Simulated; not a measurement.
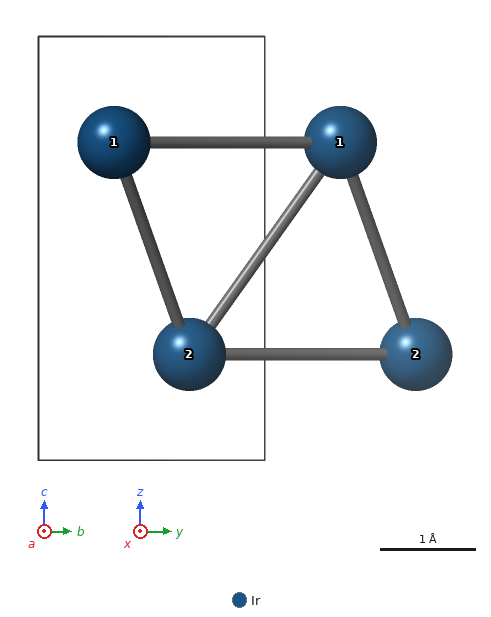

A scan of a crystal of Ir (P6_3/mmc): the cell is strained equally along x and y and separately along z, with the atoms kept at their fractional coordinates. x, y and z are the Cartesian axes of the input. The picture shows the reference cell. The picture is a ball-and-stick view of the cell of the calculation, repeated 2 × 2 × 1 with one cell outlined, seen along the a axis.

Theory: DFT PBE, scalar-relativistic, plane waves, PAW. Settings: plane-wave cutoff 420 eV; k-point mesh 18 × 18 × 12; occupations gaussian; smearing width 0.15 eV; no spin polarisation. Energies (free energies at the smearing named) are counted from the cell as listed in its source, which wasn't relaxed.

Input
```yaml
crystal:
  lattice:
    - [2.7513778946, 0.0, 0.0]
    - [-1.3756889473, 2.3827631521, 0.0]
    - [0.0, 0.0, 4.46229]
  atoms:
    - { symbol: Ir, position: [0.6666666667, 0.3333333333, 0.75] }
    - { symbol: Ir, position: [0.3333333333, 0.6666666667, 0.25] }
basis:
  ecutwfc: 420
kpoints:
  mp_grid: { grid: [18, 18, 12] }
hamiltonian:
  xc: pbe
scf:
  occupations: { method: gaussian, width: 0.15 }
output:
  forces: true
  stress: true
  eigenvalues: true
  write_density: true
  write_potential: true
  elf: true
  volumetric_format: npy
```

Run as
```bash
dft run input.yaml --threads 1 --pin off --max-ram 2560MiB --backend cpu --events-out ev --progress --plain --runs-dir out
```

What energies does the calculation give on a grid with rows −0.080, −0.040, 0.000, 0.040, 0.080 and columns −0.080, −0.040, 0.000, 0.040, 0.080 (strain along x and y; strain along z)?

Rows: strain along x and y; columns: strain along z; values in meV/atom.

|  | −0.080 | −0.040 | 0.000 | 0.040 | 0.080 |
| --- | --- | --- | --- | --- | --- |
| −0.080 | 1215 | 828 | 608 | 512 | 504 |
| −0.040 | 514 | 247 | 123 | 101 | 152 |
| 0.000 | 202 | 43 | 0 | 43 | 143 |
| 0.040 | 142 | 80 | 108 | 204 | 347 |
| 0.080 | 247 | 265 | 356 | 498 | 675 |

In pairs of (strain along x and y; strain along z): the lowest computed point lies at (0.000, 0.000) (0 meV/atom), the highest at (−0.080, −0.080) (1215 meV/atom). The valley is tilted: raising the in-plane strain is made harder by raising the strain along z. Over the ranges scanned the energy rises more along the first axis, the in-plane strain. The pressure runs from −43.7 GPa at (0.080, 0.080) to 156.1 GPa at (−0.080, −0.080).

As a map, interpolated between the computed points (dots):

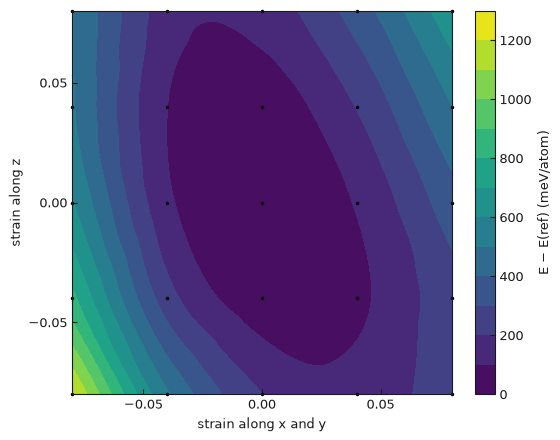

Time and hardware: 25 of the runs behind this (PBE single point; inputs of 2 atoms) needed 11 to 20 s of wall time each (median 15 s), on one thread of AMD EPYC (Zen 3). The hosts were shared with other jobs. The program was a development build.
